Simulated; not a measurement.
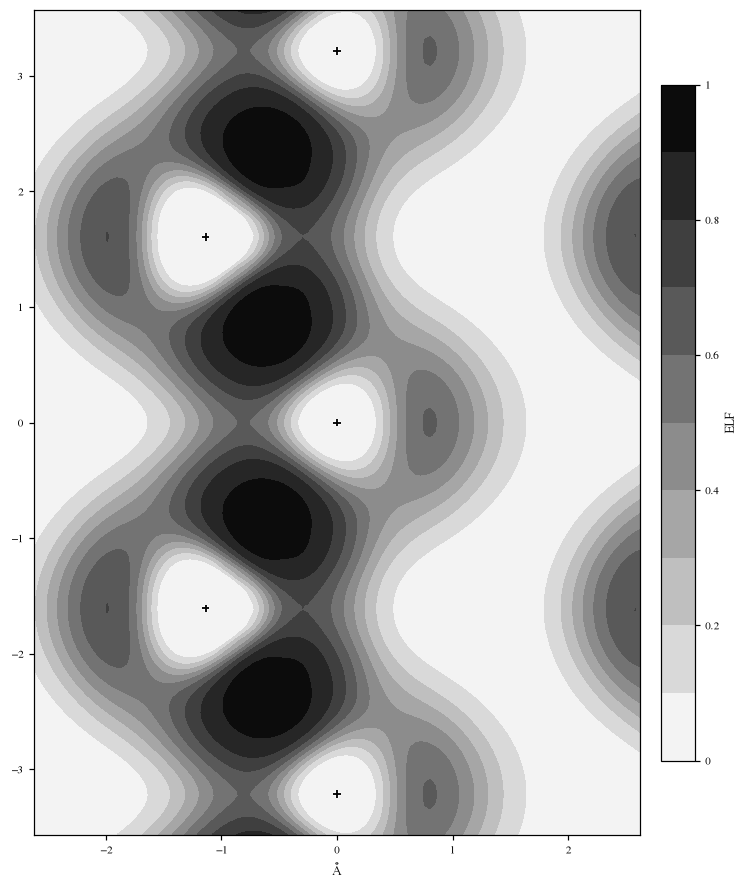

The ELF on a plane through atoms (crosses mark nuclei in the plane).

All numbers below come from DFT PBE, scalar-relativistic, plane waves, PAW.

Candidates:
A. AlAs, a = 5.73 Å, b = 5.73 Å, c = 5.73 Å, α = 90.00°, β = 90.00°, γ = 90.00°. Space group F-43m; started from the AlAs prototype.
B. YbMn₂Ge₂, a = 3.95 Å, b = 3.95 Å, c = 10.88 Å, α = 90.00°, β = 90.00°, γ = 90.00°. Space group I4/mmm; started from the ThCr2Si2 prototype; no Hubbard U on the f states and no spin–orbit coupling; spin-polarised.
C. BP, a = 4.55 Å, b = 4.55 Å, c = 4.55 Å, α = 90.00°, β = 90.00°, γ = 90.00°. Space group F-43m; started from the BP prototype.

> Which system is this?

Candidate C: BP on the (101) plane of the conventional cell, which holds B and P. B–P (1.97 Å): the ELF peaks at about 0.95 between the atoms: localised, covalent bonding.

Run times: 3 timed runs behind this (inputs of 2 to 10 atoms) took 6.3 s to 6.4 min of wall time each, on 2 to 4 threads of Arm Neoverse V2. The hosts were shared, so the times are rough. The program was a development build.
